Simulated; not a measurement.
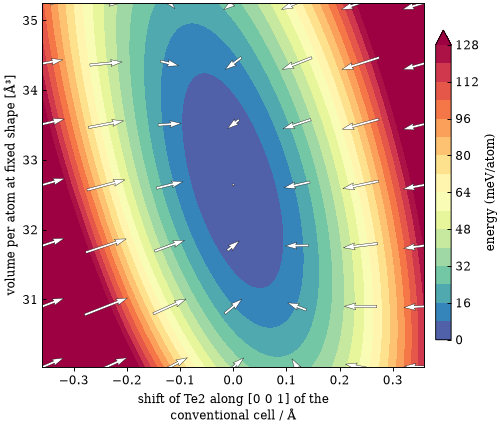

Energy landscape of BiTeBr (P3m1, No. 156; 3 atoms in the cell). The energy is mapped over a free internal coordinate and the cell. First axis: shift of Te2 along [0 0 1] of the conventional cell, Cartesian (0 0 1), its symmetry partners moved as symmetry demands (measured in the relaxed cell). Second axis: volume per atom at fixed shape. Nothing is relaxed (all other coordinates fixed). Grid: 7 × 7 points. Points are written as (first, second). Energies are in meV/atom, from the lowest grid point. All numbers below come from DFT LDA, scalar-relativistic, plane waves, PAW. Settings: cutoff 420 eV, k-mesh 9×9×4 in the order of the run's cell vectors, gaussian smearing 0.05 eV, no spin polarisation.

In the figure: filled contours, arrows along the force (downhill), their lengths compressed, one colour for all values above the top of the scale. Between grid points the surface is interpolated. 

### Describe this landscape.

The lowest grid point is at (0.00 Å, 32.64 Å³). It is the only kind of minimum in the scanned range. The highest grid point, (−0.36 Å, 30.03 Å³), lies 316 meV/atom above the lowest. Round the minimum the valley is somewhat tilted: raising the first coordinate shifts the best value of volume per atom at fixed shape downwards (coupling k₁₂/√(k₁₁k₂₂) about 0.5). The gap on the k-mesh is 0.9 eV at the lowest point and runs from 0.9 to 1.1 eV over the map.

Time for the 49 points that were run: 5.4 min on 1 thread of AMD EPYC 7R13 Processor (Zen 3), with other jobs on the host.
